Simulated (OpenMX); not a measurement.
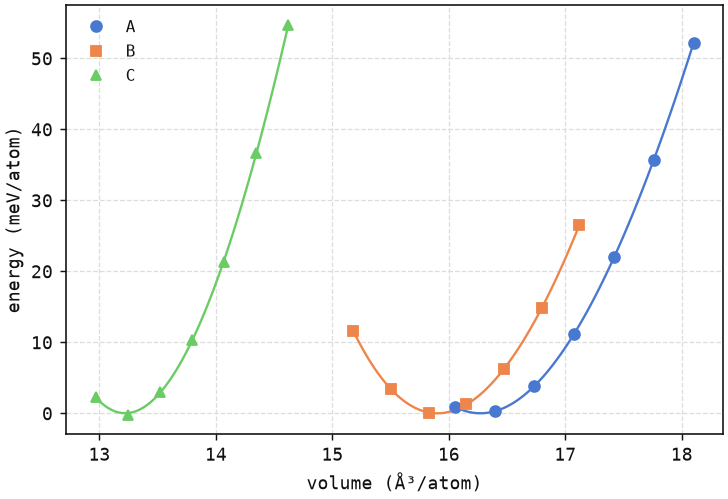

The figure shows the energy against volume, with one curve for each compound, for Cu₃N, ScAl₃ and ScF₃ (all in space group Pm-3m (No. 221)). The labels are replaced by letters.

Calculation (OpenMX 3.8.5): DFT in numerical atomic orbitals with pseudopotentials, no spin polarisation; energies at scaled volumes of the given cell, shape and fractions fixed, counted from the fit's minimum, third-order Birch-Murnaghan fit. Level: LDA.

k mesh 7×7×7; occupations Fermi–Dirac; smearing width 0.05 eV; potentials OpenMX 2013 LDA set.

Which letter stands for which compound?

Answer. A: ScAl3; B: ScF3; C: Cu3N.

Time and hardware: 21 of the runs behind this (LDA single point) needed 74 s to 4 min of wall time each (median 1.7 min), on one thread of various Arm Neoverse and Intel Xeon processors. Shared hosts.
